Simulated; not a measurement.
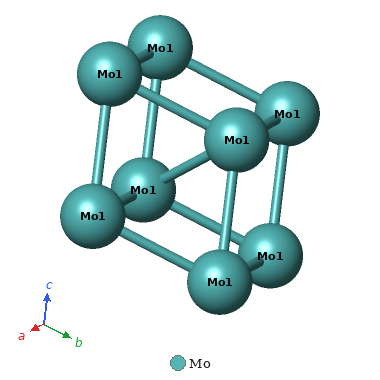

The system is Mo (Im-3m, No. 229; 1 atom in the cell); the picture shows the reference structure. The energy is mapped over two homogeneous strains (x, y and z along the cube axes). First axis: strain +e along x and -e along y. Second axis: strain +e along z and -e/2 along x and y. Nothing is relaxed (symmetry fixes all fractional coordinates). The scan uses a 7 × 7 grid; 28 points were computed and 21 follow by symmetry. Points are written as (first, second). Energies: meV/atom, counted from the lowest grid point. The calculation used an electronic-structure code, DFT PBE, scalar-relativistic, plane waves, PAW. Settings: cutoff 420 eV, k-mesh 20×20×20, gaussian smearing 0.15 eV, no spin polarisation.

Its coordinates:

```
CELL_PARAMETERS angstrom
-1.58023 1.58023 1.58023
1.58023 -1.58023 1.58023
1.58023 1.58023 -1.58023
ATOMIC_POSITIONS crystal
Mo 0.00000 0.00000 0.00000
```

The input of one point:

```yaml
crystal:
  lattice:
    - [-1.580233937, 1.580233937, 1.580233937]
    - [1.580233937, -1.580233937, 1.580233937]
    - [1.580233937, 1.580233937, -1.580233937]
  atoms:
    - { symbol: Mo, position: [0.0, 0.0, 0.0] }
basis:
  ecutwfc: 420
kpoints:
  mp_grid: { grid: [20, 20, 20] }
hamiltonian:
  xc: pbe
  pseudopotentials: { kind: paw, paw: { folder: soft_1 } }
scf:
  occupations: { method: gaussian, width: 0.15 }
output:
  forces: true
  stress: true
  eigenvalues: true
  write_density: true
  write_potential: true
  elf: true
  volumetric_format: npy
```

Range: strain +e along x and -e along y from −15 to 15 %; strain +e along z and -e/2 along x and y from −11.0 to 11.0 %.

Question: What landscape does the calculation give?

Answer: The lowest grid point is at (0 %, 0.0 %). No other kind of well shows on this grid. The highest grid point, (−15 %, 11.0 %), lies 611 meV/atom above the lowest. Round the minimum the two coordinates are nearly uncoupled.

```tsv
second ↓, first →	−15	−10	−5	0	5	10	15
11.0	611	420	276	214	276	420	611
7.3	533	353	186	107	186	353	533
3.7	466	292	110	29	110	292	466
0.0	417	252	74	0	74	252	417
−3.7	394	251	94	32	94	251	394
−7.3	403	291	173	125	173	291	403
−11.0	429	351	283	256	283	351	429
```

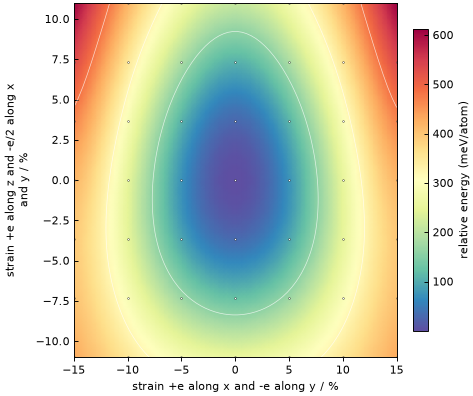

In the figure: a smooth colour map with a few white contour lines, dots at the grid points. Between grid points the surface is interpolated.

The whole map (28 points run) took 9.3 min on 1 thread of Arm Neoverse N1 (shared host).
